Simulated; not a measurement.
A periodic structure is given below.

```yaml
crystal:
  lattice:
    - [2.87411, 0.00000, 0.00000]
    - [-1.43705, 2.48905, 0.00000]
    - [0.00000, 0.00000, 14.77538]
  atoms:
    - { symbol: Mo, position: [0.00000, 0.00000, 0.24335] }
    - { symbol: Mo, position: [0.66667, 0.33333, 0.08998] }
    - { symbol: N, position: [0.66667, 0.33333, 0.33333] }
    - { symbol: Mo, position: [0.66667, 0.33333, 0.57668] }
    - { symbol: Mo, position: [0.33333, 0.66667, 0.42332] }
    - { symbol: N, position: [0.33333, 0.66667, 0.66667] }
    - { symbol: Mo, position: [0.33333, 0.66667, 0.91002] }
    - { symbol: Mo, position: [0.00000, 0.00000, 0.75665] }
    - { symbol: N, position: [0.00000, 0.00000, 0.00000] }
```

### Work out the structure from the coordinates.

It has the composition Mo₂N. Space group: R-3m (No. 166). Lattice: rhombohedral (trigonal R). Atoms per cell: 9 (6 Mo, 3 N).

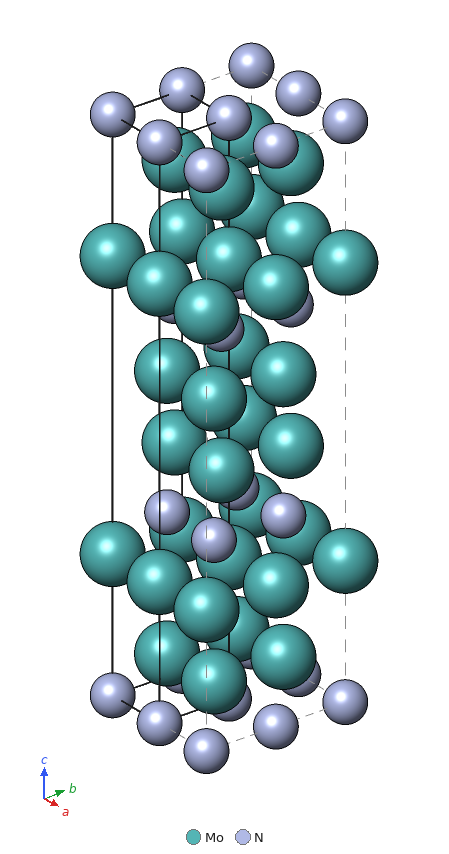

We look at a spheres-only model of the crystal slightly off an axis. Solid lines give the conventional unit cell, repeated here 2×2×1 times. Colours: molybdenum teal, nitrogen light blue.

Its origin is a structure listed in the Materials Project. The cell was then strained or its atoms displaced on purpose. The atoms were relaxed in a fixed cell with DFT PBEsol, scalar-relativistic, plane waves, PAW.

The PBEsol relaxation behind this (3 atoms in its input) took 6.5 min on one thread of Arm Neoverse V1, with a peak memory of 0.89 GiB. The command was `dft run input.yaml --threads 1 --pin off --max-ram 2560MiB --backend cpu --events-out ev --progress --plain --runs-dir out`. The host was shared, so the time is rough. The program was a development build.
